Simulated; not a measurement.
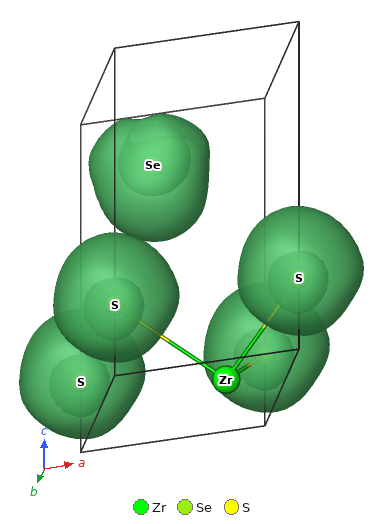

Figure 1: ZrSeS. Isosurface of the electron localisation function at 0.75 (green), seen at an oblique angle. Core shells and regions of very low density are left out. Sticks mark near contacts.

Space group P3m1; a structure generated by program, which may or may not match a known phase.

All numbers below come from an electronic-structure code, DFT PBE, scalar-relativistic, plane waves, PAW.

Core electrons are frozen (PAW), and the valence fields are smoothed inside the atomic spheres.

Question: What do the ELF domains correspond to?

Answer: The ELF exceeds this value in one region wrapped around S (its valence shell) and one region wrapped around Se (its valence shell), counted in one cell of 3 atoms. Regions shared between cells count once. Profiles from the grid: Zr–S (2.57 Å): the ELF peaks at about 0.85 in the valence shell of S, 0.8 Å from its nucleus, and is about 0.40 at the midpoint. Zr–Se (2.71 Å): the ELF is about 0.45 at the midpoint.

Question: Which way does charge flow, and how much by Bader's partition?

Answer: Electrons move from Zr towards Se and S. Bader charges: Zr +2.00, Se −0.93 and S −1.07 e.

Run time: a run of the PBE single point behind this (3 atoms in its input) took 1.7 min of wall time on one thread of Intel Xeon Platinum 8259CL (Skylake/Cascade Lake), with a peak memory of 0.57 GiB. The host was shared, so the time is rough. The program was a development build.
